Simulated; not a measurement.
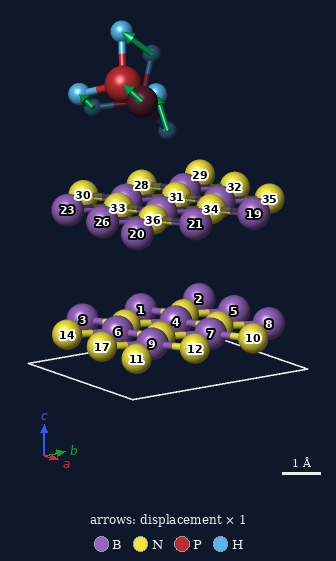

A constrained relaxation of a slab of composition B₁₈PH₃N₁₈ (cut from the P6_3/mmc phase). The starting structure is drawn faded, the final one solid; green arrows show the displacements, at their true length.

The picture is a ball-and-stick view of the cell of the calculation, outlined in the plane, without the vacuum (origin shifted), seen slightly off an axis.

Case: 1 PH3 a cell, inverted, over a hollow B-B-B site. The slab is the (0 0 1) face of BN with PH3 on it. 18 atoms are held fixed.

Level of theory: DFT PBE+D3(BJ), scalar-relativistic, plane waves, PAW. (plane-wave cutoff 420 eV; k-point mesh 3 × 3 × 1; occupations gaussian; smearing width 0.05 eV; no spin polarisation; dipole correction; atoms relaxed in a fixed cell; force threshold 0.04 eV/Å; at most 100 steps)

### What happened in the run?

The largest moves, 1.05 Å, are those of H atoms. Largest moves by element: H 1.05 Å, P 0.69 Å, N 0.05 Å, B 0.04 Å. The lattice vectors keep their values. Near-neighbour distances that change, for instance: H–P 1.453 → 1.432 Å. Over 13 accepted moves (14 points after the start) the energy falls by 0.322 eV per cell of the calculation. Largest force component: 0.91 eV/Å at the start, 0.025 eV/Å at the end. 1 step only repeated the SCF at the same geometry. The forces were under the threshold at step 3 (counted from 0), but the run went on from there. The run took 7.6 min on 4 threads of Arm Neoverse V1 (shared host), peak memory 2.8 GiB.

Limits of the set-up: the periodic images lie only 7.5 Å apart, so the values are limited by the cell's size.
